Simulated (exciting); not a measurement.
## A series of single points on La

System: La (Im-3m, 1 atom in the cell).
Method: Kohn-Sham DFT of a periodic cell, PBE, all-electron LAPW+lo, shipped species files, no spin polarisation (exciting sodium).

The 7 runs differ only in the geometry, by an even scaling of the cell at fixed fractional positions. The structure derives from a Materials Project entry.

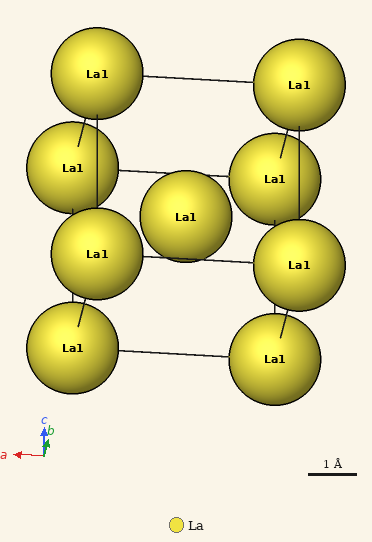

Figure 1. The structure of run 4 (spheres-only view of the cell 2 times as large as that of the calculation, set on its symmetry axes, seen at an oblique angle; atoms are numbered from 1 in the order of the input).

## Input of run 4
```
<input>
  <title>La</title>
  <structure speciespath="./" tshift="false">
    <crystal scale="1">
      <basevect>-4.013459059161 4.013459059161 4.013459059161</basevect>
      <basevect>4.013459059161 -4.013459059161 4.013459059161</basevect>
      <basevect>4.013459059161 4.013459059161 -4.013459059161</basevect>
    </crystal>
    <species speciesfile="La.xml" rmt="2.3">
      <atom coord="0.000000000000 0.000000000000 0.000000000000"/>
    </species>
  </structure>
  <groundstate do="fromscratch" ngridk="9 9 9" rgkmax="9.5" gmaxvr="14" lmaxapw="10" lmaxmat="10" lmaxvr="8" xctype="GGA_PBE" stype="Fermi Dirac" swidth="0.00183747" nempty="14" ValenceRelativity="iora*" epsengy="1e-05" epspot="1e-05" maxscl="60" tforce="true" outputlevel="normal"/>
</input>
```

Command:
```bash
OMP_NUM_THREADS=1 exciting_smp
```

Run 3 has the same physical settings and fractional positions; its lattice vectors (Å) are:
```
  -2.109577    2.109577    2.109577
   2.109577   -2.109577    2.109577
   2.109577    2.109577   -2.109577
```

## Results, with one run withheld

```tsv
run	volume per atom (Å³)	free energy per atom, from the lowest run given (meV)
1	36.020	5.19
2	36.787	0.26
3	37.553	?
4	38.320	0.00
5	39.086	3.51
6	39.852	9.65
7	40.619	16.54
```

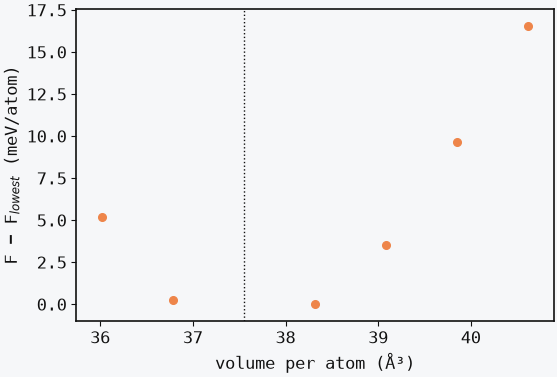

Figure 2. Free energy per atom of the runs given; the dotted line marks run 3.

Fit the runs given and predict run 3.

A cubic polynomial in V^(−2/3) (the Birch–Murnaghan form), fitted to the 6 runs given, misses them by at most 0.26 meV per atom. With x = V^(−2/3) − 0.08787 Å⁻², it reads F = 0.25115 − 2426.2 x + 8.8678e+05 x² + 2.3674e+07 x³ (meV per atom). At run 3 it gives −1.35 meV per atom, and the run itself gives −1.00. The fit has its minimum at 37.555 Å³ per atom, where V d²F/dV² gives 29.5 GPa: the bulk modulus at this level, since symmetry fixes the shape and the positions.

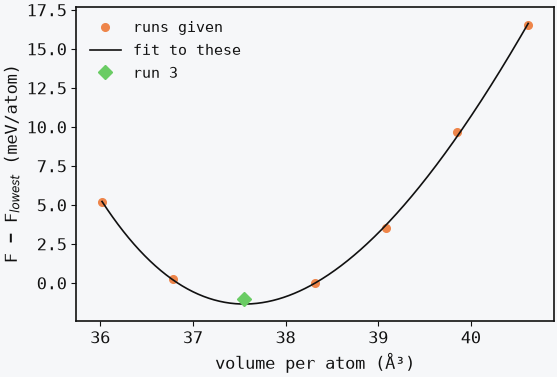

Figure 3. The fit and the withheld run.

## Some lines of the output (run 3)
```
[...]
 Total energy                               :     -8497.65757512
 Fermi energy                               :         0.34659222
 DOS at Fermi energy (states/Ha/cell)       :        91.65740461
 Absolute change in total energy   (target) :  0.190891E-03  ( 0.100000E-04)
 Total energy                               :     -8497.65758067
 Fermi energy                               :         0.34659223
 DOS at Fermi energy (states/Ha/cell)       :        91.65744707
 Absolute change in total energy   (target) :  0.555412E-05  ( 0.100000E-04)
 Total energy                               :     -8497.65757716
 Fermi energy                               :         0.34659224
 DOS at Fermi energy (states/Ha/cell)       :        91.65744038
 Absolute change in total energy   (target) :  0.351192E-05  ( 0.100000E-04)
 Total energy                               :     -8497.65757419
 DOS at Fermi energy (states/Ha/cell)       :        91.65744425
```

Wall time of the runs: PBE single point, 71 s; PBE equation of state (6 runs), 67 to 85 s each. They ran on one thread of Arm Neoverse N1. The times give a sense of scale, and aren't a controlled comparison. The hosts were shared with other jobs, which can slow a run.
